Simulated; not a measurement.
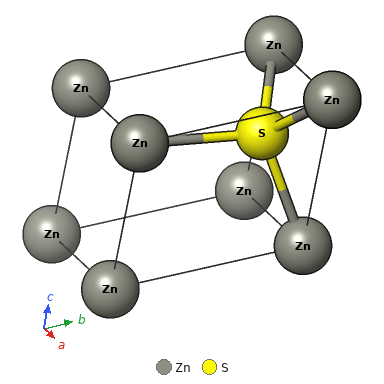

System: ZnS, space group F-43m (No. 216). The picture shows the cell.

Starting cell:
```
CELL_PARAMETERS angstrom
0.00000 2.69451 2.69451
2.69451 0.00000 2.69451
2.69451 2.69451 0.00000
ATOMIC_POSITIONS crystal
Zn 0.00000 0.00000 0.00000
S 0.75000 0.75000 0.75000
```

Method: homogeneous strain of a crystal along one Voigt pattern with engineering shear, fractional coordinates fixed, by plane-wave density functional theory with PAW datasets, free energies less that of the undisturbed cell, pressure positive in compression; scalar-relativistic. Level: r2SCAN, no spin polarisation.

| setting | value |
| --- | --- |
| wave cutoff | 500 eV |
| k mesh | 8×8×8 |
| occupations | Gaussian |
| smearing width | 0.05 eV |
| k shift | (0, 0, 0) (mesh steps) |
| start | relaxed |
| strain pattern | (0, 0, 1, 0, 0, 0) (xx yy zz yz xz xy with engineering shear) |

Predict the energy change, tensile stress summed over the strain pattern and pressure against strain. The strain takes the values −0.1500, −0.1125, −0.0750, −0.0375, 0.0000, 0.0375, 0.0750, 0.1125, 0.1312, 0.1500.

The energy rises on both sides of the starting structure, which is therefore the lowest of these points. The energy change is 165 meV/atom at strain −0.1500 and 132 meV/atom at 0.1500; the lowest computed point is at strain 0.0000 (0 meV/atom), and no other minimum shows. The tensile stress summed over the strain pattern rises from −18.9 GPa at strain −0.1500 to 13.5 GPa at 0.1500, and changes sign near 0.000. The pressure falls from 17.0 GPa at strain −0.1500 to −8.4 GPa at 0.1500, and changes sign near 0.000. The slope of stress against strain at the start, which at zero pressure is the clamped-ion constant C33, is 108 GPa.

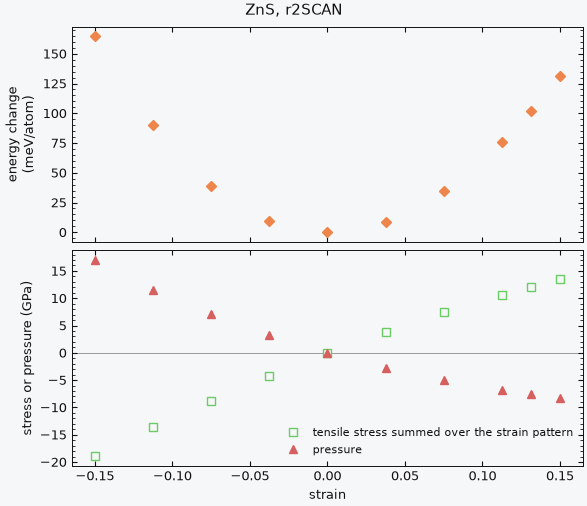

Run times: 10 of the runs behind this (r2SCAN single point; inputs of 2 atoms) took 3.8 to 9.5 s of wall time each (median 6.1 s), on one thread of Intel Xeon at 2.7 GHz. Launch command: `dft run input.yaml --threads 1 --pin off --max-ram 2560MiB --backend cpu --events-out ev --progress --plain --runs-dir out`. The hosts were shared with other jobs. The program was a development build.
